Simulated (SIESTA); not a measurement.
**Energy of SnS along an even scaling of the cell**

System: SnS (Pnma, 8 atoms in the cell).
Method: Kohn-Sham DFT of a periodic cell, PBE, PseudoDojo 0.4 standard, converted to PSML, no spin polarisation (SIESTA 5.4.2).

The 7 runs differ only in the geometry, by an even scaling of the cell at fixed fractional positions. The structure derives from an entry of the Crystallography Open Database.

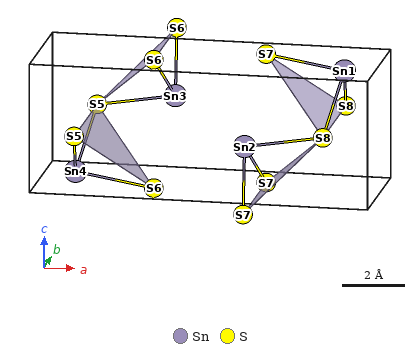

Figure 1. The structure of run 4 (polyhedral view of the cell of the calculation, seen slightly off an axis; polyhedra are completed across the faces of the cell; atoms are numbered from 1 in the order of the input). An atom can appear more than once, as a periodic image.

**Input of run 4**
```
SystemName                      SnS
SystemLabel                     SnS
NumberOfSpecies                 2
NumberOfAtoms                   8
%block ChemicalSpeciesLabel
  1  50 Sn
  2  16 S
%endblock ChemicalSpeciesLabel

LatticeConstant                 1.0 Ang
%block LatticeVectors
    11.2000000000     0.0000000000     0.0000000000
     0.0000000000     3.9870000000     0.0000000000
     0.0000000000     0.0000000000     4.3340000000
%endblock LatticeVectors
AtomicCoordinatesFormat         Fractional
%block AtomicCoordinatesAndAtomicSpecies
     0.8806000000     0.7500000000     0.8802000000  1  Sn
     0.6194000000     0.2500000000     0.3802000000  1  Sn
     0.3806000000     0.7500000000     0.6198000000  1  Sn
     0.1194000000     0.2500000000     0.1198000000  1  Sn
     0.1492000000     0.7500000000     0.5207000000  2  S
     0.3508000000     0.2500000000     0.0207000000  2  S
     0.6492000000     0.7500000000     0.9793000000  2  S
     0.8508000000     0.2500000000     0.4793000000  2  S
%endblock AtomicCoordinatesAndAtomicSpecies

%block kgrid.MonkhorstPack
    3   0   0  0.0
    0   7   0  0.0
    0   0   6  0.0
%endblock kgrid.MonkhorstPack
XC.Functional                   GGA
XC.Authors                      PBE
PAO.BasisSize                   DZP
PAO.EnergyShift                 0.003 Ry
Mesh.Cutoff                     500 Ry
OccupationFunction              FD
ElectronicTemperature           0.05 eV
MaxSCFIterations                120
SCF.MustConverge                false
SCF.Mixer.Method                Pulay
SCF.Mixer.Weight                0.25
SCF.Mixer.History               8
SCF.DM.Tolerance                5.0e-05
SCF.H.Tolerance                 1.0e-03 eV
WriteForces                     true
Charge.Mulliken                 end
Charge.Hirshfeld                end
Charge.Voronoi                  end
SaveRho                         true
SaveElectrostaticPotential      true
%block PAO.Basis
  Sn 4
  n=5 0 2
    6.432 0.000
  n=5 1 2
    8.686 0.000
  n=4 2 2
    3.759 0.000
  n=5 2 1
    8.686
%endblock PAO.Basis
```

Command:
```bash
siesta SnS.fdf > SnS.out 2>&1
```

Run 6 has the same physical settings and fractional positions; its lattice vectors (Å) are:
```
  11.347385    0.000000    0.000000
   0.000000    4.039467    0.000000
   0.000000    0.000000    4.391033
```

**Results, with one run withheld**

```tsv
run	volume per atom (Å³)	free energy per atom, from the lowest run given (meV)	pressure (GPa)	gap on the mesh (eV)
1	22.740	65.98	8.15	0.72
2	23.224	44.03	6.41	0.80
3	23.708	27.08	4.86	0.88
4	24.192	14.62	3.45	0.95
5	24.675	6.16	2.18	1.01
6	25.159	?	?	?
7	25.643	0.00	−0.03	1.08
```

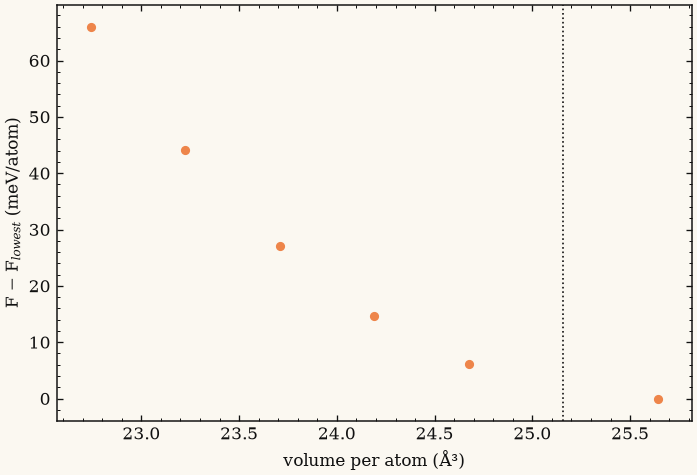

Figure 2. Free energy per atom of the runs given; the dotted line marks run 6.

What should run 6 give?

A cubic polynomial in V^(−2/3) (the Birch–Murnaghan form), fitted to the 6 runs given, misses them by at most 0.03 meV per atom. With x = V^(−2/3) − 0.12019 Å⁻², it reads F = 19.057 + 7447.7 x + 7.3034e+05 x² + 5.6742e+05 x³ (meV per atom). At run 6 it gives 1.42 meV per atom, and the run itself gives 1.45. The slope of the fit gives a pressure −dF/dV of 1.01 GPa there, and the run prints 1.02 GPa. The fit has its minimum at 25.622 Å³ per atom, where V d²F/dV² gives 53.1 GPa. Cell shape and fractional positions are held, so this is the stiffness under even scaling; the relaxed bulk modulus wasn't computed and can be far lower in a crystal of layers, chains or molecules like this one. The gap on the mesh goes, without turning, from 0.72 eV in run 1 to 1.08 eV in run 7; run 6 has 1.05 eV. These are gaps of this functional on this mesh, which can miss the band edges; they aren't the measured gap.

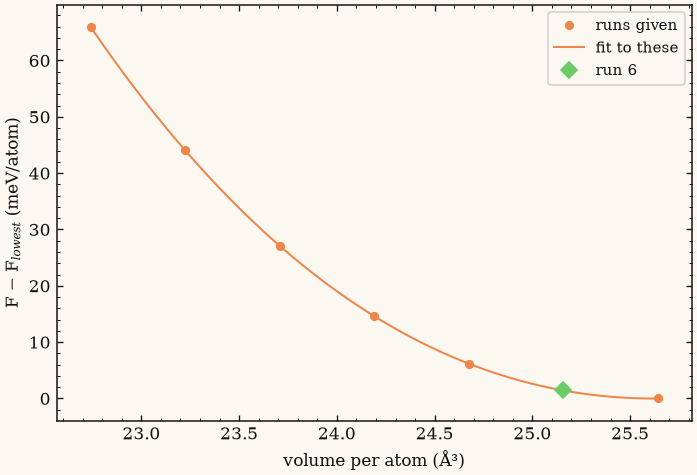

Figure 3. The fit and the withheld run.

**Some lines of the output (run 6)**
```
[...]
outcell: Cell volume (Ang**3)        :    201.2735
stepf: Fermi-Dirac step function
siesta: Etot    =     -9778.692242
siesta: FreeEng =     -9778.692242
        iscf     Eharris(eV)        E_KS(eV)     FreeEng(eV)     dDmax    Ef(eV) dHmax(eV)
siesta: E_KS(eV) =            -9780.8100
siesta: E_KS - E_eggbox =     -9780.8100
siesta: Etot    =     -9780.810045
siesta: FreeEng =     -9780.810048
siesta:         Fermi =      -4.377885
siesta: Cell volume =        201.273456 Ang**3
    Orbital volume contribution        =           8.317169 eV
```

Notes: Points of doubt noted for this run: mulliken charges of long orbitals. With a small basis of atomic orbitals these values can differ much from converged plane-wave results.

Time and hardware: 7 timed runs behind this (PBE single point; inputs of 8 atoms) took 2 to 2.2 min of wall time each (median 2.1 min), on one thread of Arm Neoverse V1. The hosts were shared, so the times are rough.
